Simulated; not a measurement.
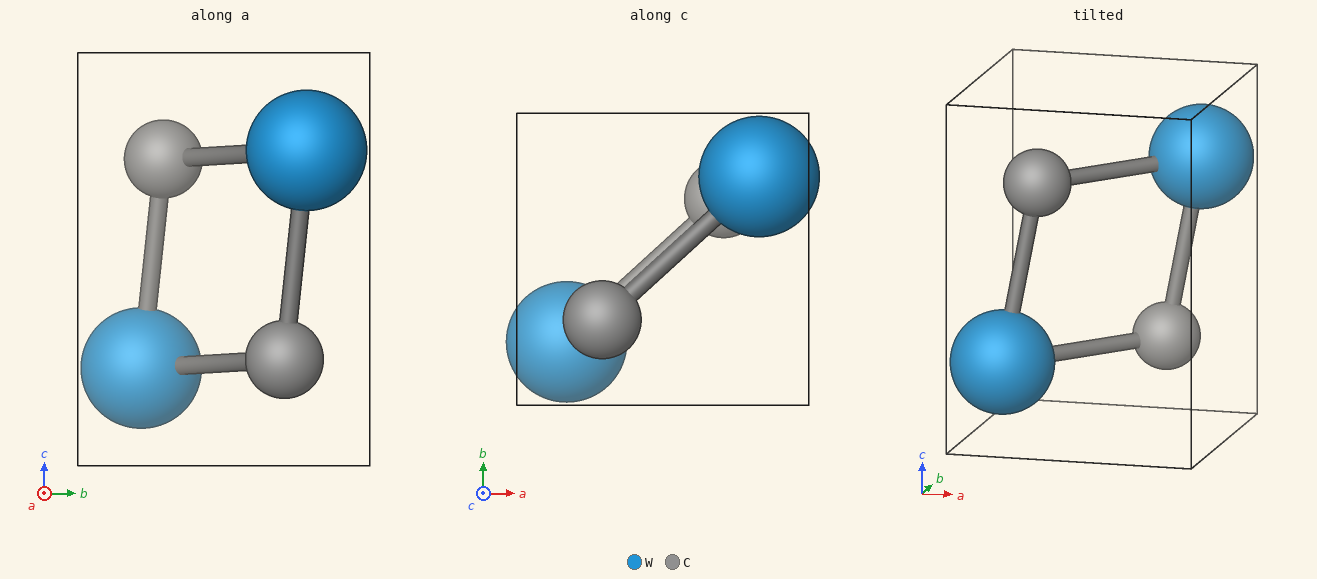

An orthographic ball-and-stick view of the structure, along the a axis, along the c axis and slightly off an axis. The conventional unit cell is outlined; an atom on or near a face, edge or corner is repeated at each equivalent position.

- The structure is one of WC.
- The lattice is primitive triclinic and the space group P-1 (No. 2).
- The cell has 4 atoms, namely 2 W, 2 C.
- Within bonding distance, the neighbour counts come to W 9 and C 6. Some metal-metal contacts may not be counted.

The structure comes from a structure listed in the Materials Project. The cell was then strained or its atoms displaced on purpose. It was run through an electronic-structure code as a DFT input.

At this level of theory the cell isn't at rest (compressed, at 5 GPa and force components up to 2.1 eV/Å), so its distances can differ from those at equilibrium, the more so the softer the solid.

The PBEsol single point behind this (4 atoms in its input) needed 34 s of wall time on one thread of Arm Neoverse V2, with a peak memory of 0.61 GiB. The host was shared, so the time is rough. The program was a development build.
